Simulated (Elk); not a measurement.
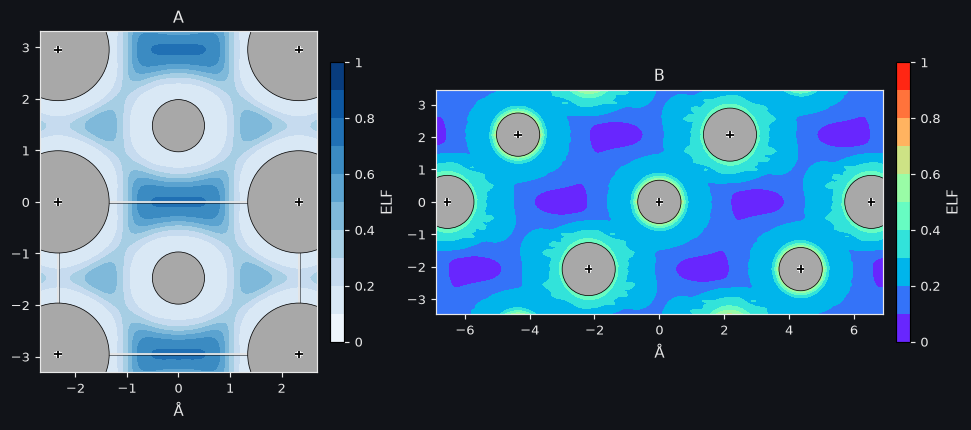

The ELF of 2 systems, each on a plane through atoms (crosses mark nuclei in the plane; grey discs cover the cores).

The calculation used Elk 11.2.3 (patched build), DFT, Wu-Cohen GGA, all-electron APW+lo, Dirac cores, scalar-relativistic bands.

System 1: InHg, the (110) plane of the conventional cell. Space group R-3m.

```cif
data_structure
_symmetry_space_group_name_H-M 'P 1'
_symmetry_Int_Tables_number 1
_cell_length_a 3.5920
_cell_length_b 3.5920
_cell_length_c 13.0720
_cell_angle_alpha 90.000
_cell_angle_beta 90.000
_cell_angle_gamma 120.000
_cell_volume 146.06
loop_
_atom_site_label
_atom_site_type_symbol
_atom_site_fract_x
_atom_site_fract_y
_atom_site_fract_z
_atom_site_occupancy
In1 In 0.00000 0.00000 0.00000 1
In2 In 0.66667 0.33333 0.33333 1
In3 In 0.33333 0.66667 0.66667 1
Hg1 Hg 0.33333 0.66667 0.16667 1
Hg2 Hg 0.00000 0.00000 0.50000 1
Hg3 Hg 0.66667 0.33333 0.83333 1
```

System 2: Ti, the (11̄0) plane of the conventional cell. Space group P6₃/mmc; a structure from a database of computed crystals, not necessarily the ambient phase; computed without spin polarisation.

```cif
data_structure
_symmetry_space_group_name_H-M 'P 1'
_symmetry_Int_Tables_number 1
_cell_length_a 2.9552
_cell_length_b 2.9552
_cell_length_c 4.6716
_cell_angle_alpha 90.000
_cell_angle_beta 90.000
_cell_angle_gamma 120.000
_cell_volume 35.33
loop_
_atom_site_label
_atom_site_type_symbol
_atom_site_fract_x
_atom_site_fract_y
_atom_site_fract_z
_atom_site_occupancy
Ti1 Ti 0.33333 0.66667 0.25000 1
Ti2 Ti 0.66667 0.33333 0.75000 1
```

Which map belongs to which system?

Answer. Panel A is system 2, Ti: the plane holds Ti. Ti–Ti (2.96 Å): the ELF is about 0.25 at the midpoint (no localised pair shows between them). Panel B is system 1, InHg: the plane holds In and Hg. In–Hg (3.01 Å): the ELF is about 0.25 at the midpoint; no localised pair shows between them.

Cost: of two timed runs behind this (inputs of 2 atoms), the shorter took 48 s of wall time and the longer 71 s, on one thread of AMD EPYC 7R13 (Zen 3), where recorded. Launch command: `OMP_NUM_THREADS=1 elk`. Some hosts were shared with other jobs, which can slow a run.
